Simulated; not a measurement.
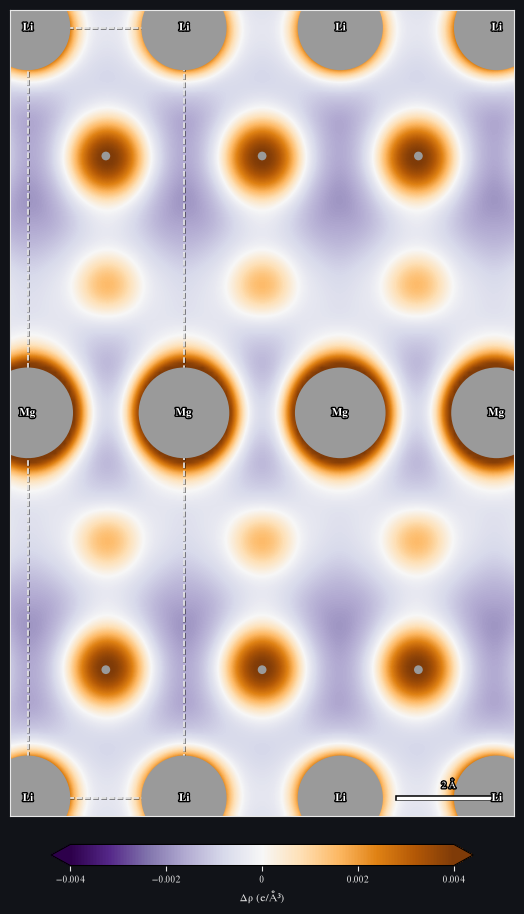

LiMg: difference of two self-consistent densities at the same geometry, ρ(LDA) − ρ(PBEsol), on the (100) plane of the conventional cell. Grey discs cover the cores, where the PAW densities can't be compared. Cores are masked to 0.8 Å (Li) and 0.9 Å (Mg).

Space group R-3m. The cell comes from a database of computed structures, not from a measurement.

Both runs: unnamed code, scalar-relativistic, plane waves and PAW, same cutoff, k-points and PAW files (made with PBE).

### How does the change of level move the electrons?

Against PBEsol, and outside the masked cores, the largest gain lies at the edge of the masked core of Mg, and the largest loss, 0.002 e/Å³, lies 1.9 Å from a magnesium nucleus and 2.4 Å from a lithium one.
Bader charges are Li +0.81 and Mg −0.81 e with PBEsol and Li +0.79 and Mg −0.79 e with LDA. Among metals such charges hang on how the charge between the atoms is shared out.
At this volume the pressure is 0 GPa with PBEsol and −1 GPa with LDA.

Run times: 23 s (LDA) and 24 s (base cell), on 1 thread of Intel(R) Xeon(R) Platinum 8259CL CPU @ 2.50GHz (Skylake/Cascade Lake) (shared host).
